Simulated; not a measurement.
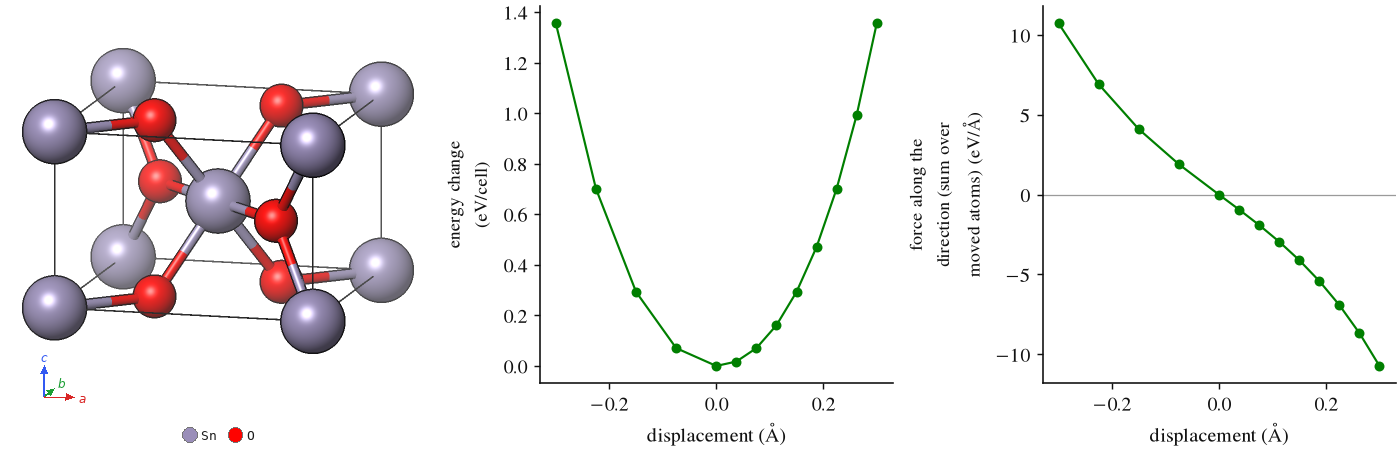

The figure shows the energy change and force along the direction (sum over moved atoms) against displacement for SnO₂, space group P4_2/mnm (No. 136). The cell is drawn beside the plot.

The given structure:
```yaml
crystal:
  lattice:
    - [4.73735, 0.00000, 0.00000]
    - [0.00000, 4.73735, 0.00000]
    - [0.00000, 0.00000, 3.18640]
  atoms:
    - { symbol: Sn, position: [0.00000, 0.00000, 0.00000] }
    - { symbol: Sn, position: [0.50000, 0.50000, 0.50000] }
    - { symbol: O, position: [0.30562, 0.30562, 0.00000] }
    - { symbol: O, position: [0.19438, 0.80562, 0.50000] }
    - { symbol: O, position: [0.69438, 0.69438, 0.00000] }
    - { symbol: O, position: [0.80562, 0.19438, 0.50000] }
```

Computed with an electronic-structure code: one atom of a crystal moved along a line, all else fixed, by plane-wave density functional theory with PAW datasets, free energies less that of the undisturbed cell; scalar-relativistic. Level: PBE, no spin polarisation.

- wave cutoff: 420 eV
- k mesh: 6×6×8
- occupations: Gaussian
- smearing width: 0.05 eV
- k shift: (0, 0, 0) (mesh steps)
- start: as given
- moved atom: 1
- direction: (0.7071, 0.7071, 0) (Cartesian unit vector)

The points at displacement −0.225, −0.075, 0.15 and 0.3 follow from computed ones by symmetry.

**Does the undistorted structure sit at the bottom of the curve?**

Yes: the energy rises on both sides of the starting structure, which is therefore a minimum along this path.

**How does the force along the direction (sum over moved atoms) vary with displacement?**

It falls from 10.7 eV/Å at displacement −0.3000 Å to −10.7 eV/Å at 0.3000 Å, and changes sign near 0.000 Å.

Keep in mind: reference crystal is not relaxed.

Timing: 9 of the runs behind this (PBE single point; inputs of 6 atoms) took 2.7 to 11 s of wall time each (median 7.9 s), on 2 threads of Arm Neoverse V1 or Intel Xeon 6975P-C (Granite Rapids). Launch command: `dft run input.yaml --threads 2 --pin off --max-ram 5120MiB --backend cpu --events-out ev --progress --plain --runs-dir out`. The hosts were shared, so the times are rough. The program was a development build.
